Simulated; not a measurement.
```cif
data_structure
_symmetry_space_group_name_H-M 'P 1'
_symmetry_Int_Tables_number 1
_cell_length_a 4.3655
_cell_length_b 10.7743
_cell_length_c 3.9184
_cell_angle_alpha 90.000
_cell_angle_beta 90.000
_cell_angle_gamma 90.000
_cell_volume 184.30
loop_
_atom_site_label
_atom_site_type_symbol
_atom_site_fract_x
_atom_site_fract_y
_atom_site_fract_z
_atom_site_occupancy
Y1 Y 0.00000 0.86043 0.75000 1
Y2 Y 0.50000 0.36043 0.75000 1
Y3 Y 0.00000 0.13957 0.25000 1
Y4 Y 0.50000 0.63957 0.25000 1
Si1 Si 0.00000 0.57573 0.75000 1
Si2 Si 0.50000 0.07573 0.75000 1
Si3 Si 0.00000 0.42427 0.25000 1
Si4 Si 0.50000 0.92427 0.25000 1
```

Space group Cmcm; a structure from a database of computed crystals, not necessarily the ambient phase; changed on purpose from its base cell (volume × 1.06, shape and atoms relaxed); computed pressure about −5 GPa in this cell.

Level of theory: DFT r2SCAN, scalar-relativistic, plane waves, PAW.

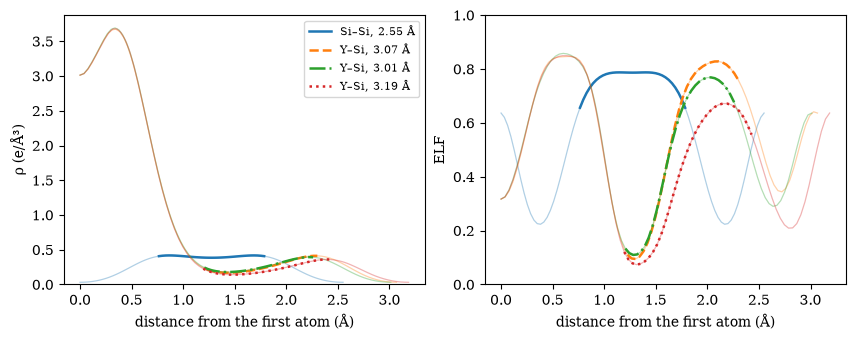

YSi. Valence electron density and ELF along straight lines between neighbouring atoms. Thin, pale parts lie inside the atomic spheres.

The density is the valence pseudo-density of a PAW calculation; it isn't the true density close to the nuclei.

Compare the contacts.

Answer. Si–Si (2.55 Å): ρ at the midpoint is about 0.39 e/Å³; the ELF peaks at about 0.80 between the atoms.
Y–Si (3.07 Å): ρ is about 0.18 e/Å³ halfway; the ELF peaks at about 0.85 in the valence shell of Si, 1.0 Å from its nucleus, and drops to about 0.10 between the two atoms.
Y–Si (3.01 Å): ρ is about 0.18 e/Å³ halfway; the ELF peaks at about 0.75 in the valence shell of Si, 1.0 Å from its nucleus, and drops to about 0.10 between the two atoms.
Y–Si (3.19 Å): ρ at the midpoint is about 0.15 e/Å³; the ELF peaks at about 0.65 in the valence shell of Si, 1.0 Å from its nucleus, and drops to about 0.05 between the two atoms.

Cost: a run of the r2SCAN fixed-volume relaxation behind this (4 atoms in its input) took 2.9 min on one thread of Intel Xeon Platinum 8375C (Ice Lake). The command was `dft run input.yaml --threads 1 --pin off --max-ram 2560MiB --backend cpu --events-out ev --progress --plain --runs-dir out`. The host was shared with other jobs. The program was a development build.
